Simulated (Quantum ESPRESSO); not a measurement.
# Energy of C along an even scaling of the cell

System: C (P6₃/mmc, 12 atoms in the cell).
Method: Kohn-Sham DFT of a periodic cell, PBEsol, GBRV 1.5 PBEsol, no spin polarisation (Quantum ESPRESSO 7.5).

The 7 runs differ only in the geometry, by an even scaling of the cell at fixed fractional positions. The structure derives from an entry of the Crystallography Open Database.

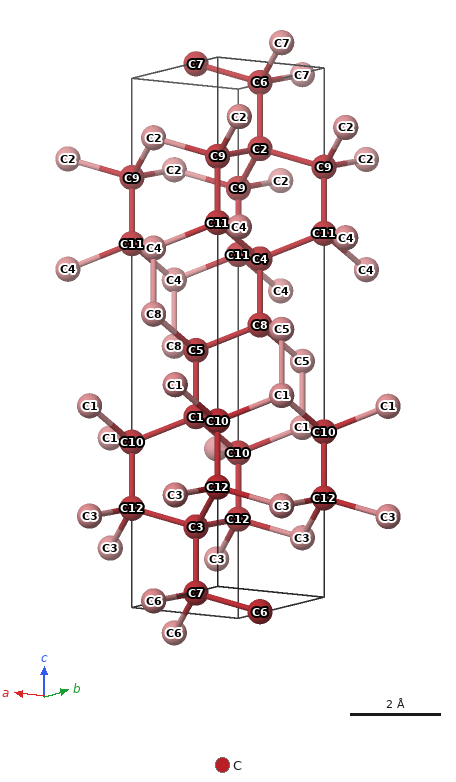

Figure 1. The structure of run 4 (ball-and-stick view of the cell of the calculation, seen at an oblique angle; neighbours outside the cell are drawn fainter; atoms are numbered from 1 in the order of the input). An atom can appear more than once, as a periodic image.

**Input of run 4**
```
&CONTROL
  calculation = 'scf'
  prefix = 'pwscf'
  outdir = './tmp'
  pseudo_dir = './pseudo'
  tstress = .true.
  disk_io = 'nowf'
/
&SYSTEM
  ibrav = 0
  nat = 12
  ntyp = 1
  ecutwfc = 45
  ecutrho = 360
  nbnd = 33
  occupations = 'smearing'
  smearing = 'fd'
  degauss = 0.00367493
/
&ELECTRONS
  conv_thr = 2.4d-09
  electron_maxstep = 120
  mixing_beta = 0.5
/
ATOMIC_SPECIES
C     12.0110 c_pbesol_v1.2.uspp.F.UPF
CELL_PARAMETERS angstrom
   2.5221000000    0.0000000000    0.0000000000
  -1.2610500000    2.1842026709    0.0000000000
   0.0000000000    0.0000000000   12.3557000000
ATOMIC_POSITIONS crystal
C      0.6666666667    0.3333333333    0.3541700000
C      0.3333333333    0.6666666667    0.8541700000
C      0.6666666667    0.3333333333    0.1458300000
C      0.3333333333    0.6666666667    0.6458300000
C      0.6666666667    0.3333333333    0.4791700000
C      0.3333333333    0.6666666667    0.9791700000
C      0.6666666667    0.3333333333    0.0208300000
C      0.3333333333    0.6666666667    0.5208300000
C      0.0000000000    0.0000000000    0.8125000000
C      0.0000000000    0.0000000000    0.3125000000
C      0.0000000000    0.0000000000    0.6875000000
C      0.0000000000    0.0000000000    0.1875000000
K_POINTS automatic
12 12 3 0 0 0
```

Command:
```bash
OMP_NUM_THREADS=1 mpirun -n 2 pw.x -nk 2 -in pw.in > pw.out
```

Run 2 differs from it as follows:
```diff
-   2.5221000000    0.0000000000    0.0000000000
-  -1.2610500000    2.1842026709    0.0000000000
-   0.0000000000    0.0000000000   12.3557000000
+   2.4880133891    0.0000000000    0.0000000000
+  -1.2440066945    2.1546827999    0.0000000000
+   0.0000000000    0.0000000000   12.1887106107
```

**Results, with one run withheld**

| run | volume per atom (Å³) | free energy per atom, from the lowest run given (meV) | pressure (GPa) | gap on the mesh (eV) |
| --- | --- | --- | --- | --- |
| 1 | 5.332 | 21.92 | 25.70 | 4.42 |
| 2 | 5.445 | ? | ? | ? |
| 3 | 5.559 | 0.32 | 4.73 | 4.32 |
| 4 | 5.672 | 0.00 | −4.37 | 4.27 |
| 5 | 5.786 | 5.82 | −12.65 | 4.22 |
| 6 | 5.899 | 17.27 | −20.19 | 4.17 |
| 7 | 6.012 | 33.80 | −27.05 | 4.11 |

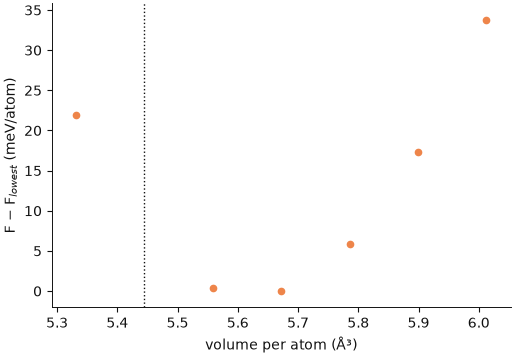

Figure 2. Free energy per atom of the runs given; the dotted line marks run 2.

What should run 2 give?

A cubic polynomial in V^(−2/3) (the Birch–Murnaghan form), fitted to the 6 runs given, misses them by at most 0.02 meV per atom. With x = V^(−2/3) − 0.31329 Å⁻², it reads F = 0.96889 − 1075.4 x + 1.7863e+05 x² − 1.4593e+05 x³ (meV per atom). At run 2 it gives 7.47 meV per atom, and the run itself gives 7.40. The slope of the fit gives a pressure −dF/dV of 15.13 GPa there, and the run prints 14.73 GPa. The two needn't agree exactly: the fit is approximate, and the printed stress is taken on a finite basis. The fit has its minimum at 5.621 Å³ per atom, where V d²F/dV² gives 449 GPa. Cell shape and fractional positions are held, so this is the stiffness under even scaling; the relaxed bulk modulus wasn't computed. The gap on the mesh goes, without turning, from 4.42 eV in run 1 to 4.11 eV in run 7; run 2 has 4.37 eV. These are gaps of this functional on this mesh, which can miss the band edges; they aren't the measured gap.

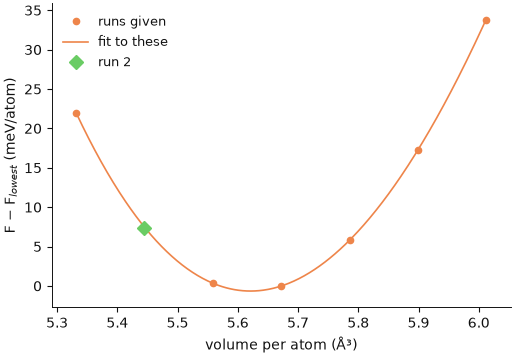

Figure 3. The fit and the withheld run.

**Some lines of the output (run 2)**
```
[...]
     number of k points=    38  Fermi-Dirac smearing, width (Ry)=  0.0037
     total energy              =    -137.68270488 Ry
     total energy              =    -137.66055761 Ry
     total energy              =    -137.67204617 Ry
     total energy              =    -137.67230579 Ry
     total energy              =    -137.67231740 Ry
     total energy              =    -137.67231861 Ry
     total energy              =    -137.67231867 Ry
     total energy              =    -137.67231868 Ry
     the Fermi energy is    17.4850 ev
!    total energy              =    -137.67231868 Ry
     The total energy is F=E-TS. E is the sum of the following terms:
     Computing stress (Cartesian axis) and pressure
          total   stress  (Ry/bohr**3)                   (kbar)     P=      147.26
```

Run times: 7 timed runs behind this (PBEsol single point; inputs of 12 atoms) needed 13 to 22 s of wall time each (median 18 s), on 2 MPI ranks of Intel Xeon 6975P-C (Granite Rapids). The hosts were shared with other jobs, which can slow a run.
